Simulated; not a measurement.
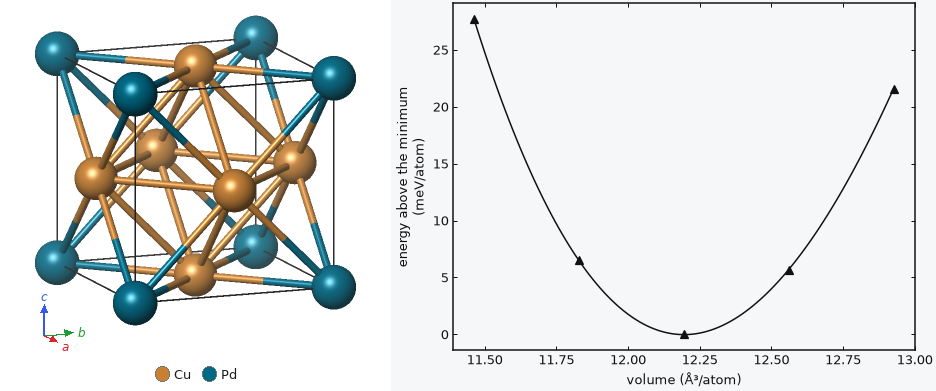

The picture above shows the energy above the minimum against volume for Cu₃Pd, space group Pm-3m (No. 221). The conventional cell is drawn beside the plot.

Starting cell:
```yaml
crystal:
  lattice:
    - [3.65391, 0.00000, 0.00000]
    - [0.00000, 3.65391, 0.00000]
    - [0.00000, 0.00000, 3.65358]
  atoms:
    - { symbol: Cu, position: [0.00000, 0.50000, 0.50000] }
    - { symbol: Cu, position: [0.50000, 0.00000, 0.50000] }
    - { symbol: Cu, position: [0.50000, 0.50000, 0.00000] }
    - { symbol: Pd, position: [0.00000, 0.00000, 0.00000] }
```

Calculation: third-order Birch-Murnaghan fit to density functional energies at scaled volumes of the given relaxed cell, shape and atoms relaxed at each volume (as far as symmetry leaves them free); energies count from the fitted minimum; plane waves with PAW datasets, Γ-centred k mesh. Level: PBEsol, no spin polarisation.

- wave cutoff: 420 eV
- k mesh: 12×12×12
- occupations: Gaussian
- smearing width: 0.1 eV

From this curve and the settings, what does the calculation give for the pressure at the same points?

The pressure falls from 12.92 GPa at volume 11.463 Å³/atom to −8.90 GPa at 12.927 Å³/atom, and changes sign near 12.20 Å³/atom.

```tsv
volume (Å³/atom)	pressure (GPa)
11.463	12.92
11.829	5.88
12.195	0.02
12.561	-4.86
12.927	-8.90
```

Wall times with 4 atoms in the input, where recorded: PBEsol fixed-volume relaxation (4 runs), 41 to 50 s each on one thread of Intel Xeon Platinum 8259CL (Skylake/Cascade Lake); PBEsol cell relaxation, 2.2 min on one thread of Arm Neoverse V2. This isn't a like-for-like benchmark. The hosts were shared, so the times are rough. The program was a development build.
